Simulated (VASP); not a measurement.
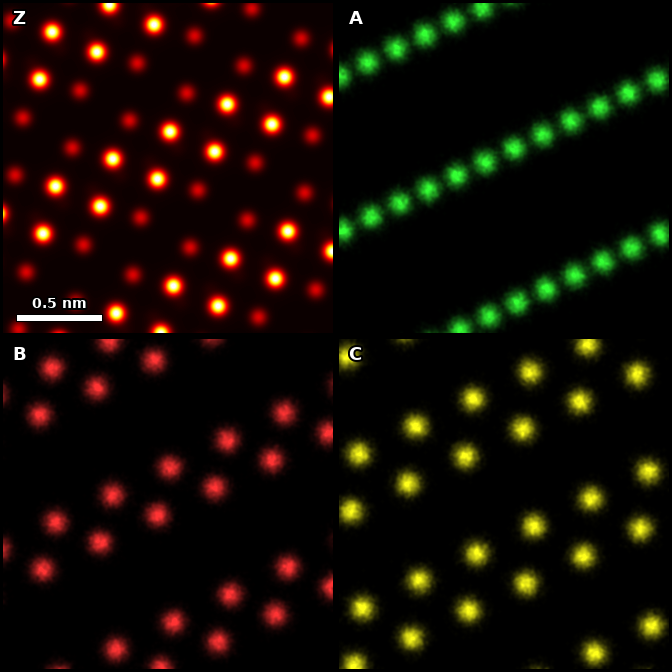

LuBrO (P4/nmm, No. 129) along [100]. Panel Z: Simulation: incoherent imaging, intensity Z^1.7 per atom, probe width 0.79 Å, thin sample. The probe carries 15 % of its weight in a tail 2.5 times as wide. The other panels are simulated element maps (the number of atoms of one element along the beam, blurred by 1.0 Å, with counting noise; each on its own scale, no channelling). Structure: an entry of the Crystallography Open Database, as set up for an electronic-structure calculation.

```yaml
crystal:
  lattice:
    - [3.76460, 0.00000, 0.00000]
    - [0.00000, 3.76460, 0.00000]
    - [0.00000, 0.00000, 8.35400]
  atoms:
    - { symbol: Lu, position: [0.50000, 0.00000, 0.63276] }
    - { symbol: Lu, position: [0.00000, 0.50000, 0.36724] }
    - { symbol: Br, position: [0.00000, 0.50000, 0.82820] }
    - { symbol: Br, position: [0.50000, 0.00000, 0.17180] }
    - { symbol: O, position: [0.50000, 0.50000, 0.50000] }
    - { symbol: O, position: [0.00000, 0.00000, 0.50000] }
```

Which element does each lettered map show?

A: O, B: Lu, C: Br. The projected cell (3.76 × 8.35 Å, 90°) holds 6 columns: 2 of Lu, 2 of Br and 2 of O. No column is shared by two of the mapped elements.

Cost: the PBE single point behind this (6 atoms in its input) took 95 s of wall time on one MPI rank of Intel Xeon 6975P-C (Granite Rapids). The command was `mpirun -np 1 vasp_std > vasp.out`. The host was shared with other jobs.
